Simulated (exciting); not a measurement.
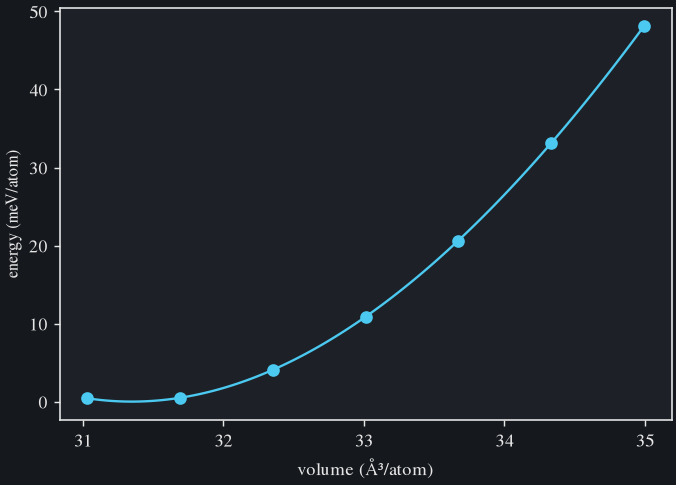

Plotted: energy against volume for Y, space group P6_3/mmc (No. 194).

Cell as given: a = 3.647 Å, b = 3.647 Å, c = 5.731 Å, α = 90.00°, β = 90.00°, γ = 120.00°; 2 atoms.

Calculation (exciting sodium): all-electron LAPW DFT, no spin polarisation; energies at scaled volumes of the given cell, shape and fractions fixed, counted from the fit's minimum, third-order Birch-Murnaghan fit. Level: PBEsol.

- k mesh: 8×8×5
- occupations: Fermi–Dirac
- smearing width: 0.05 eV
- potentials: all electron LAPW+lo, shipped species files
- program settings: rgkmax 9

The numbers behind the figure:

| volume (Å³/atom) | energy (meV/atom) |
| --- | --- |
| 31.03 | 0.43 |
| 31.69 | 0.48 |
| 32.35 | 4.11 |
| 33.01 | 10.84 |
| 33.67 | 20.63 |
| 34.33 | 33.13 |
| 34.99 | 48.07 |

Caveats: the atomic fractions, and in a volume scan the shape, are frozen while scaling, which makes layered, chain and framework solids too stiff.

Time and hardware: 7 of the runs behind this (PBEsol equation of state; inputs of 2 atoms) took 66 s to 1.8 min of wall time each (median 80 s), on one thread of Intel Xeon 6975P-C (Granite Rapids). Launch command: `OMP_NUM_THREADS=1 exciting_smp`. The hosts were shared, so the times are rough.
